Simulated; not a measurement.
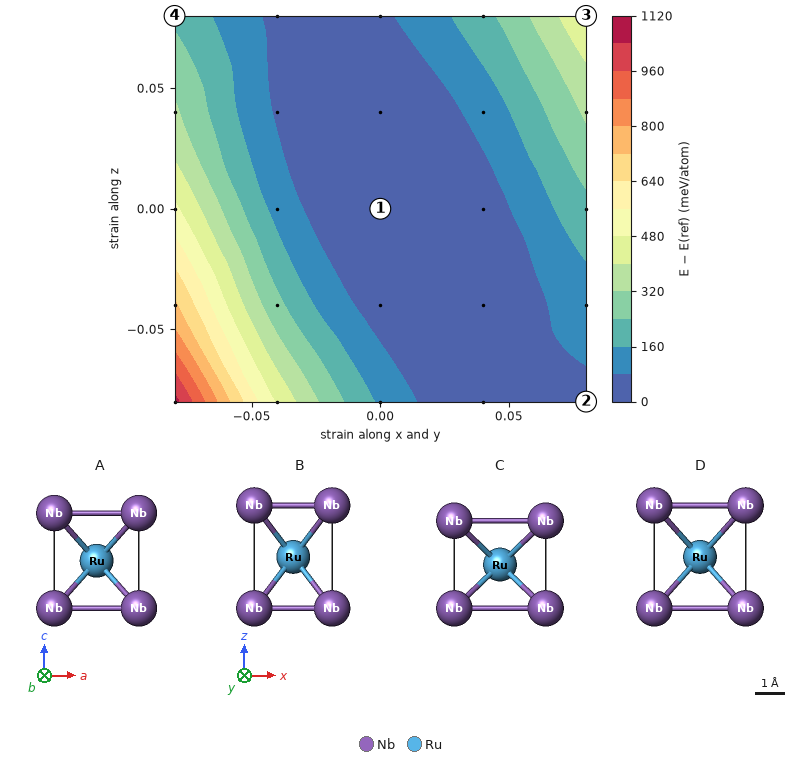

Energy scan for solid NbRu (P4/mmm), in which the cell is strained equally along x and y and separately along z, with the atoms kept at their fractional coordinates. x, y and z are the Cartesian axes of the input. The map is interpolated between the computed points (dots). The frames are shuffled; each belongs to one numbered point. Style: ball-and-stick. Shown: the cell of the calculation, along the b axis.

These are results of an electronic-structure code, DFT PBEsol, scalar-relativistic, plane waves, PAW, not measurements. Set-up: plane-wave cutoff 420 eV; k-point mesh 16 × 16 × 14; occupations gaussian; smearing width 0.15 eV; no spin polarisation. Energies (free energies at the smearing named) are counted from the cell as listed in its source, which wasn't relaxed.

Which frame belongs to which numbered point?

Point 1 is frame A, at (0.000, 0.000) and 0 meV/atom; 2 is frame C, at (0.080, −0.080) and 49 meV/atom; 3 is frame D, at (0.080, 0.080) and 471 meV/atom; 4 is frame B, at (−0.080, 0.080) and 222 meV/atom. In pairs of (strain along x and y; strain along z): the lowest computed point lies at (0.000, 0.000) (0 meV/atom), the highest at (−0.080, −0.080) (1066 meV/atom). The valley is tilted: raising the in-plane strain is made harder by raising the strain along z. Over the ranges scanned the energy rises more along the first axis, the in-plane strain. The pressure runs from −34.1 GPa at (0.080, 0.080) to 118.4 GPa at (−0.080, −0.080).

Timing: 25 of the runs behind this (PBEsol single point; inputs of 2 atoms) needed 6.8 to 13 s of wall time each (median 9.2 s), on one thread of Arm Neoverse V2. Launch command: `dft run input.yaml --threads 1 --pin off --max-ram 2560MiB --backend cpu --events-out ev --progress --plain --runs-dir out`. The hosts were shared, and the program was a development build.
